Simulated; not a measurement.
# Single-point calculation, with input and output: ZrO₂

- system: ZrO₂ (Pmn2₁, 6 atoms in the cell)
- method: DFT PBE, scalar-relativistic, plane waves, PAW, PAW set soft_1, no spin polarisation

The structure derives from an entry of the Crystallography Open Database. Figures and captions count atoms from 1; the log counts them from 0 in places.

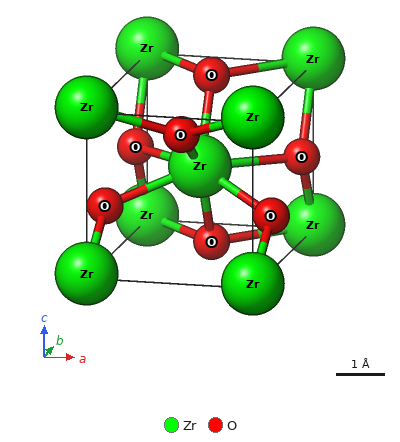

*The structure (ball-and-stick view of the cell of the calculation, set on other vectors, seen slightly off an axis).*

### Results in brief

| quantity | value |
| --- | --- |
| outcome | converged |
| space group (tolerance 0.01 Å) | Pmn2₁ (31) |
| electrons treated | 48 |
| free energy | −10647.2948 eV |
| Fermi energy | 12.430 eV |
| gap on the k-point mesh | 3.31 eV |
| pressure | 5.78 GPa |
| largest force (length of the vector) | 2.454 eV/Å |
| hardware | 2 threads of Arm Neoverse N1, 98 GiB of memory available, shared host |
| wall time | 17 s (CPU time 33 s) |
| peak memory | 0.38 GiB |

### Input file
```yaml
crystal:
  lattice:
    - [3.6208126316, 0.0, 0.0]
    - [0.0, 3.6208126316, 0.0]
    - [0.0, 0.0, 5.28428118]
  atoms:
    - { symbol: Zr, position: [0.0290382396, 0.0, 0.0] }
    - { symbol: Zr, position: [0.5290382396, 0.5, 0.5] }
    - { symbol: O, position: [-0.1720608226, 0.5, 0.1925174606] }
    - { symbol: O, position: [0.0064907665, 0.5, 0.6925174606] }
    - { symbol: O, position: [0.3279391774, 0.0, 0.3074825394] }
    - { symbol: O, position: [0.5064907665, 0.0, 0.8074825394] }
basis:
  ecutwfc: 520.0
kpoints:
  mp_grid: { grid: [6, 6, 4] }
hamiltonian:
  xc: pbe
  pseudopotentials: { kind: paw, paw: { folder: soft_1 } }
scf:
  occupations: { method: gaussian, width: 0.05 }
output:
  forces: true
  stress: true
  eigenvalues: true
  write_density: true
  write_potential: true
  elf: true
  volumetric_format: npy
```

Launched with:
```bash
dft run input.yaml --threads 2 --pin off --max-ram 4096MiB --backend cpu --events-out ev --progress --plain --runs-dir out
```

### Output
```
Engine: dft, aarch64-unknown-linux-gnu
Pseudopotentials: kind: paw
Pseudopotential: Zr, paw, valence charge 12, recommended cutoff 420 eV (normal), [file]
Pseudopotential: O, paw, valence charge 6, recommended cutoff 420 eV (normal), [file]
Functional definition: PBE
  parameter kappa = 0.804
  parameter beta = 0.06672455060314922
  exchange = pbe_x(kappa = kappa, mu = beta*pi^2/3)
  correlation = pbe_c(beta = beta)
Crystal: 6 atoms, lattice volume = 69.278 Å³
Basis set: ecut = 520 eV, 1859 PW (Γ), exchange–correlation on 54×54×80 points (8 copies of the dense FFT grid, shifted against one another)
Bands: 30, of which v1, the nominal top of the filled ones, is band 24 counted from 1 (23 counted from 0)
Symmetry: 4 space group operations
Space group: Pmn21 (ITA 31), of the structure as read, at distance tolerance 4.1e-5 Å
k-points: 48 of 144 (time reversal used)
Non-local potential: Zr, projectors of the file, l = 0: 3, l = 1: 2, l = 2: 2, l = 3: 1
Non-local potential: O, projectors of the file, l = 0: 2, l = 1: 2, l = 2: 1
PAW form: soft (Blöchl's): semilocal exchange-correlation on the pseudo side does not see the compensation charge
PAW one-centre angular grid: Zr, 590 points (default); XC on 64 Gauss nodes
PAW one-centre angular grid: O, 110 points (default); XC on 64 Gauss nodes
Initial density: superposition of atomic densities (chi_scale 0.1, normalization cell, long waves kept (reshape's long-wave potential 0.00 eV rms))
Initial wavefunctions: pseudopotential atomic-orbital guess
Functional: x = pbe(κ = 0.804, μ = 0.2195149727645171), c = pbe(β = 0.06672455060314922)
SCF iter   1: F=—  HF=-10647.563338 eV  |F-HF|=—  |Δ(HF+E_count)|=         —  Δρ=6.02e-2  dr2=2.36e0  ethr=3.10e-3  ⟨swp⟩=6.0  Hψ=6093  notcnv=0
preconditioner: auto → Resta (q_TF=auto, 2.566 Å⁻¹)  ε∞=4.1  [insulator: Δε(μ)=3.549 eV  Ē_g=16.813 eV  σ=0.050 eV  W_gap=1.00  n_scr=20 (ndim 8)  ℏωp=29.6 eV  f_vac=0.000  D(μ)=0.00/eV (n_scr^D=0)  ε∞_Penn≈4.1]
SCF iter   2: F=—  HF=-10647.311132 eV  |F-HF|=—  |Δ(HF+E_count)|=   2.52e-1  Δρ=3.42e-2  dr2=5.91e-1  ethr=3.10e-3  ⟨swp⟩=2.6  Hψ=2656  notcnv=0  defer=83
SCF iter   3: F=—  HF=-10647.303511 eV  |F-HF|=—  |Δ(HF+E_count)|=   7.62e-3  Δρ=1.54e-2  dr2=1.94e-1  ethr=1.23e-3  ⟨swp⟩=2.0  Hψ=2138  notcnv=0  defer=83
SCF iter   4: F=—  HF=-10647.288251 eV  |F-HF|=—  |Δ(HF+E_count)|=   1.53e-2  Δρ=3.47e-3  dr2=7.09e-3  ethr=4.05e-4  ⟨swp⟩=2.1  Hψ=2358  notcnv=0  defer=82
SCF iter   5: F=—  HF=-10647.294367 eV  |F-HF|=—  |Δ(HF+E_count)|=   6.12e-3  Δρ=6.29e-4  dr2=2.72e-4  ethr=1.48e-5  ⟨swp⟩=2.0  Hψ=2126  notcnv=0  defer=82
SCF iter   6: F=—  HF=-10647.294748 eV  |F-HF|=—  |Δ(HF+E_count)|=   3.81e-4  Δρ=2.18e-4  dr2=2.64e-5  ethr=5.66e-7  ⟨swp⟩=2.6  Hψ=2396  notcnv=0  defer=82
SCF iter   7: F=—  HF=-10647.294781 eV  |F-HF|=—  |Δ(HF+E_count)|=   3.30e-5  Δρ=2.04e-4  dr2=2.43e-5  ethr=5.50e-8  ⟨swp⟩=2.0  Hψ=2217  notcnv=0  defer=82
SCF iter   8: F=—  HF=-10647.294777 eV  |F-HF|=—  |Δ(HF+E_count)|=   3.85e-6  Δρ=2.55e-5  dr2=3.38e-7  ethr=5.07e-8  ⟨swp⟩=2.0  Hψ=1921  notcnv=0  defer=82
SCF iter   9: F=-10647.294778 eV  HF=-10647.294778 eV  |F-HF|=6.22e-9  |Δ(HF+E_count)|=   3.88e-7  Δρ=3.19e-6  dr2=5.44e-9  ethr=2.08e-10  ⟨swp⟩=14.2  Hψ=10880  notcnv=0
SCF 1 converged in 9 iterations: F = -10647.294778 eV  dr2 = 5.44e-9
  greatest PAW one-centre occupation: 0.997 electrons in one spin orbital (limit 2), on the Zr atom at site 1 (counted from 0), in its partial waves of l = 0
```

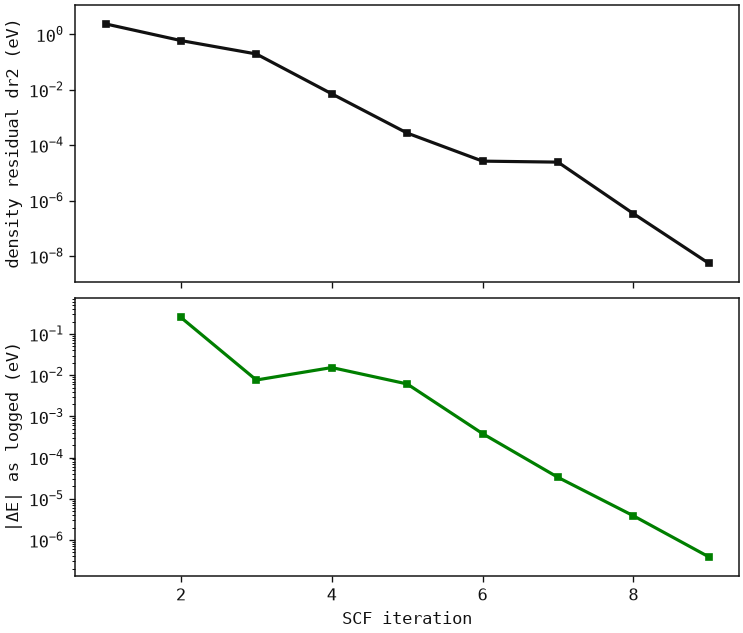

*Convergence of the self-consistent field: density residual dr2 and size of the energy change against the SCF iteration.*

The residual falls at every step.

```
SCF converged after 9 iterations
Free energy (F): -10647.294778 eV
Harris-Foulkes:  -10647.294778 eV  (|F-HF|=6.22e-9)
Internal energy: -10647.294778 eV  (E = F + TS)
E sigma→0 (E₀):  -10647.294778 eV
Fermi energy:    12.430278 eV
--- Per-component energies (eV) ---
  E_band       = -165.065975
  E_kinetic    = 1311.990414
  E_local      = -2351.375952  (includes V_loc(G=0)·N_el)
  E_nonlocal   = 354.189667
  E_hartree    = 808.781307
  E_xc         = -599.917414
  E_vxc        = -736.415144  (∫ρ·V_xc dr)
  E_paw        = -6577.825639  (= ΣΔE_a)
  E_vpaw       = -361.019465  (= ΣTr[D̂ρ^β])
  E_aug_tail   = 0.000805  (compensation charges beyond the density's cutoff)
  E_ewald      = -3593.137966
  E_smearing   = -0.000000  (= −TS)
  E_closure    = -0.000000  (closes the sum)
  Σ components = -10647.294778   (vs F -10647.294778, Δ=0.00e0)
--- Forces (eV/Å), atoms counted from 1 ---
  atom   1  Zr    -1.58049402    -0.00000000    -1.56595627
  atom   2  Zr    -1.58049402     0.00000000     1.56595627
  atom   3  O      1.32407531     0.00000000    -2.06594448
  atom   4  O      0.25638958     0.00000000     0.73202806
  atom   5  O      1.32407531     0.00000000     2.06594448
  atom   6  O      0.25638958     0.00000000    -0.73202806
  max |Σ_I F_I| component: 5.83e-5 eV/Å
--- Stress (GPa, compression-positive) ---
       14.407079       0.000000      -0.000000
        0.000000      -2.233852       0.000000
       -0.000000       0.000000       5.157381
  P = ⅓ Tr σ = 5.7769 GPa (57.769 kbar)
--- Band table (eV; the first three rows and the last of 48) ---
  k-point 0: bands = ["-36.7074", "-36.6588", "-15.3553", "-14.8824", "-14.7354", "-14.6838", "-14.6543", "-14.5927", "-6.6981", "-5.2665", "-4.9425", "-4.7915", "5.9651", "6.6134", "6.6269", "6.9429", "8.0885", "8.1873", "8.2007", "9.2331", "9.7459", "10.4977", "10.4978", "10.7768", "14.6115", "15.6787", "15.8149", "16.5841", "16.8323", "17.1321"]
  k-point 1: bands = ["-36.7004", "-36.6659", "-15.2732", "-14.8753", "-14.7727", "-14.7152", "-14.6794", "-14.6135", "-6.4391", "-5.2650", "-5.0843", "-4.9242", "6.2567", "6.4126", "6.7757", "7.0899", "7.7512", "7.8867", "8.9303", "9.3084", "9.3182", "10.1868", "10.5588", "10.7002", "14.7916", "15.4168", "16.1181", "16.5805", "17.1631", "17.3826"]
  k-point 2: bands = ["-36.6847", "-36.6816", "-15.0997", "-15.0136", "-14.7920", "-14.7196", "-14.6736", "-14.6556", "-5.8897", "-5.7227", "-5.0782", "-5.0354", "6.3280", "6.4440", "7.0458", "7.3919", "7.4911", "7.7930", "8.6476", "9.3103", "9.3650", "9.9413", "10.6125", "10.6486", "15.0354", "15.2434", "16.4128", "16.5224", "16.7147", "18.2668"]
  k-point 47: bands = ["-36.6549", "-36.6549", "-15.1587", "-15.1587", "-15.0148", "-15.0148", "-14.8123", "-14.8123", "-5.2984", "-5.2984", "-4.8941", "-4.8941", "6.4184", "6.4184", "6.6975", "6.6975", "8.4291", "8.4291", "9.1809", "9.1809", "9.7649", "9.7649", "10.5444", "10.5444", "15.9506", "15.9506", "16.3909", "16.3909", "16.7822", "16.7822"]
```

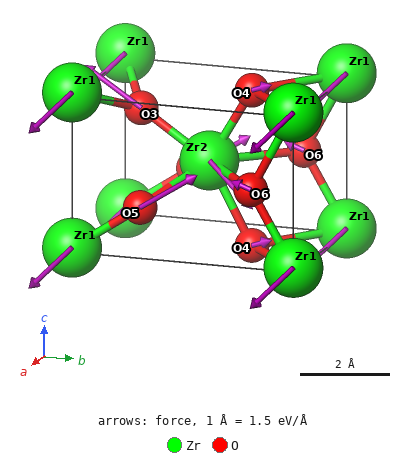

*Forces on the atoms as pink arrows (ball-and-stick view of the cell of the calculation, set on other vectors, seen slightly off an axis; atoms are numbered from 1 in the order of the input).*

The largest act on O3, O5 (2.45 eV/Å); Zr1, Zr2 (2.22 eV/Å); O4, O6 (0.78 eV/Å). The geometry is not a stationary point of this energy.

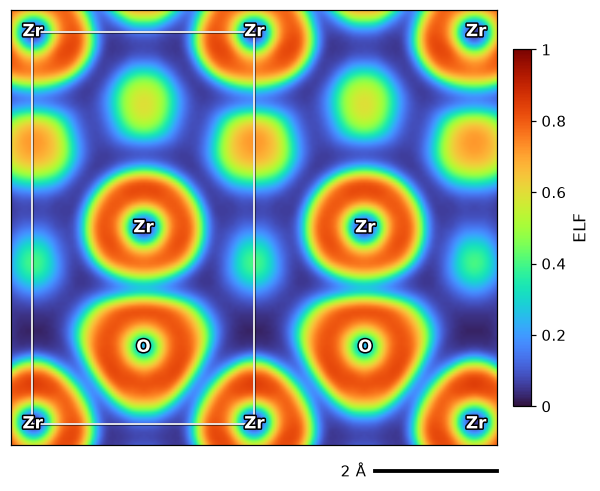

*ELF on the (011) plane of the conventional cell.*

Atoms in the plane: Zr and O. Zr–O (1.95 Å): the ELF peaks at about 0.80 in the valence shell of O, 0.6 Å from its nucleus, and drops to about 0.30 between the two atoms. Zr–O (2.20 Å): the ELF peaks at about 0.85 in the valence shell of O, 0.6 Å from its nucleus, and drops to about 0.20 between the two atoms. The strong features right at Zr lie inside the PAW spheres (semicore, d or f shells) and say nothing about bonding. Core electrons are frozen (PAW), so the fields are smoothed inside the atomic spheres.

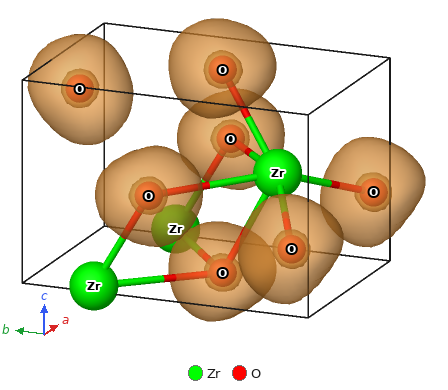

*Isosurface of the ELF at 0.65 (orange), seen at an oblique angle. Core shells and regions of very low density are left out. Sticks mark near contacts. The outline is the cell set on symmetry axes.*

Along the contacts the grid gives the following. Zr–O (1.95 Å): the ELF peaks at about 0.80 in the valence shell of O, 0.6 Å from its nucleus, and drops to about 0.30 between the two atoms. Zr–O (2.01 Å): the ELF peaks at about 0.80 in the valence shell of O, 0.6 Å from its nucleus, and drops to about 0.25 between the two atoms.
